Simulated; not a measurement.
Cell and atoms:

```xyz
2
Lattice="2.9385 0.0000 0.0000 -1.4692 2.5448 0.0000 0.0000 0.0000 4.6506" Properties=species:S:1:pos:R:3 pbc="T T T"
Ti    0.0000    1.6965    1.1627
Ti    1.4692    0.8483    3.4880
```

Before looking at a picture, describe the arrangement of atoms.

Answer. The element is titanium. The lattice is primitive hexagonal and the space group P6_3/mmc (No. 194). Prototype: hexagonal close-packed (Mg type). The cell holds two atoms. The coordination shell of Ti holds twelve Ti in an anticuboctahedral arrangement at 2.88 to 2.94 Å. The bonds build a three-dimensional framework.

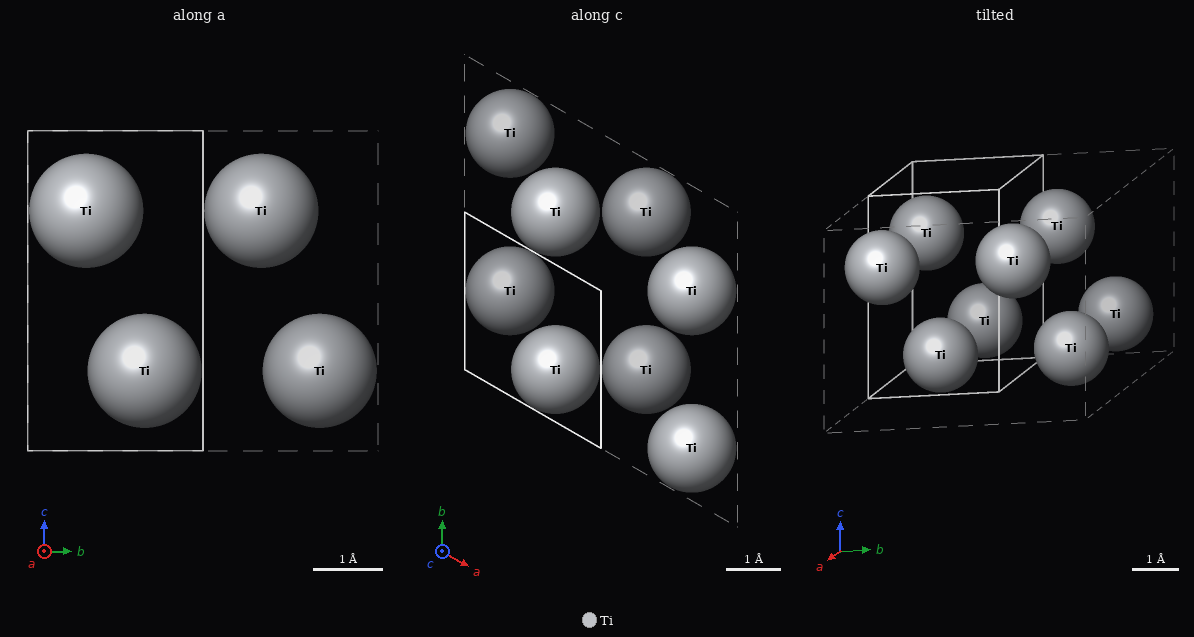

A spheres-only rendering, viewed along the a axis, along the c axis and slightly off an axis. A 2×2×1 array of cells is drawn; the conventional unit cell has the solid edges.

Its origin is a structure as deposited in the Crystallography Open Database. Earlier steps of the study, as a rule a relaxation of our own, may have changed the cell and positions, so they can lie some per cent off the listed ones. It went into a calculation with the program.

Cost: the PBE phonon run behind this needed 71 s of wall time on 2 threads of Arm Neoverse V2, with a peak memory of 1.6 GiB. Command: `dft run input.yaml --threads 2 --pin off --max-ram 5120MiB --backend cpu --events-out ev --progress --plain --runs-dir out`. The host was shared with other jobs. The program was a development build.
